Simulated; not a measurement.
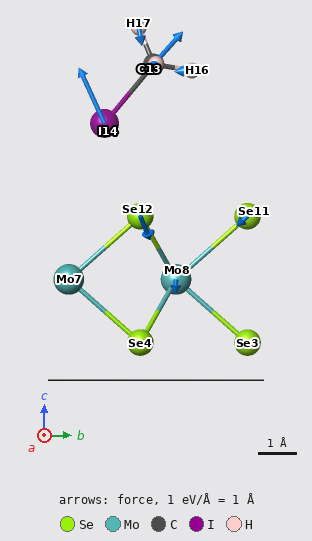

Starting geometry of a slab of composition Mo4H3CSe8I (cut from the R3m phase) with the computed forces as blue arrows. A ball-and-stick model of the cell of the calculation, outlined in the plane, without the vacuum (origin shifted), seen along the a axis.

Case: 1 CH3I a cell, tilted, over a hollow Se-Se-Se site. The slab is the (0 0 1) face of MoSe2 with CH3I on it. 4 atoms are held fixed.

These are results of an electronic-structure code, DFT PBE+D3(BJ), scalar-relativistic, plane waves, PAW, not measurements. (plane-wave cutoff 420 eV; k-point mesh 3 × 3 × 1; occupations gaussian; smearing width 0.05 eV; no spin polarisation; dipole correction; atoms relaxed in a fixed cell; force threshold 0.04 eV/Å; at most 100 steps)

Q: What follows when this structure is relaxed?

A: It isn't relaxed: the largest force vector, on the I atom, is 1.64 eV/Å. The final displacements have little in common with the starting forces (cosine between the two patterns 0.27). The largest moves, 1.63 Å, are those of H atoms. By element the largest moves are H 1.63 Å, C 1.00 Å, I 0.99 Å, Se 0.01 Å, Mo 0.01 Å. The cell doesn't change. Some distances before and after: I–Se 3.105 → 4.008 Å, I–Se 3.105 → 3.895 Å, C–I 2.132 → 2.151 Å, C–H 1.109 → 1.092 Å. Bond angles that change, for instance: I–C–H 109.5° → 107.2°, H–C–H 109.5° → 111.7°. After 27 accepted moves (30 points after the start) the energy has fallen by 0.659 eV per cell of the calculation. Largest force component: 1.5 eV/Å at the start, 0.022 eV/Å at the end. The line search rejected the trial step at point 8 of the run, counted from 0. 2 steps only repeated the SCF at the same geometry. The forces were under the threshold at step 6, but the run went on from there. The run took 11 min on 4 threads of Arm Neoverse V2 (shared host), peak memory 2.5 GiB.

Limits of the set-up: the periodic images lie only 6.6 Å apart, so the values are limited by the cell's size.
